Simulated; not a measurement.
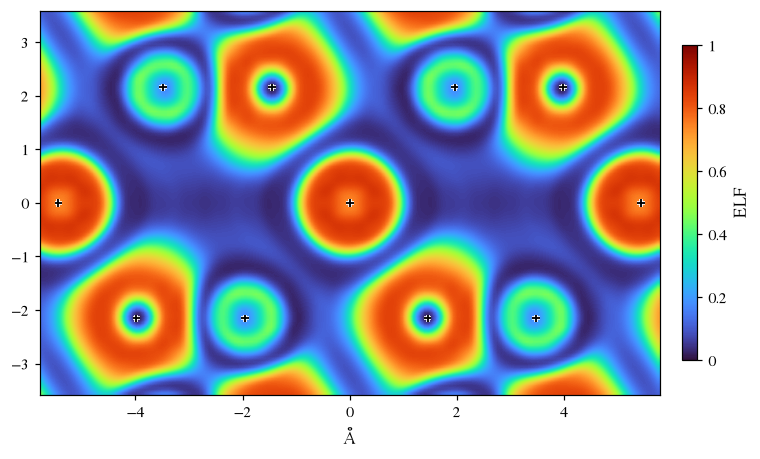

The ELF on a plane through atoms (crosses mark nuclei in the plane).

Level of theory: DFT LDA, scalar-relativistic, plane waves, PAW.

Candidates:
A. CaMg2N2, a = 3.73 Å, b = 3.73 Å, c = 5.44 Å, α = 90.00°, β = 90.00°, γ = 120.00°. Space group P-3m1; a cell that goes back to a database of computed crystals (as listed there, or changed since), not necessarily the ambient phase; not relaxed (largest force 0.8 eV/Å); computed pressure about −5 GPa in this cell.
B. AgI, a = 6.78 Å, b = 6.78 Å, c = 6.78 Å, α = 90.00°, β = 90.00°, γ = 90.00°. Space group F-43m; changed on purpose from its base cell (functional LDA, strained and moved within the space group); computed pressure about −5 GPa in this cell.

Which system is this?

Answer. Candidate A: CaMg2N2 on the (110) plane of the conventional cell, which holds Ca, Mg and N. Mg–N (2.03 Å): the ELF peaks at about 0.85 in the valence shell of N, 0.7 Å from its nucleus, and falls to about 0.10 next to Mg: a closed-shell, largely ionic contact. Ca–N (2.60 Å): the ELF peaks at about 0.85 in the valence shell of N, 0.7 Å from its nucleus, and is about 0.15 at the midpoint; a closed-shell, largely ionic contact.

Cost: of two timed runs behind this (LDA single point; inputs of 2 to 5 atoms), the shorter took 10 s of wall time and the longer 13 s, on one thread (processor not recorded). Launch command of the longer: `dft run input.yaml --threads 1 --pin off --max-ram 1228MiB --backend cpu --events-out ev --progress --plain --runs-dir out`. The program was a development build.
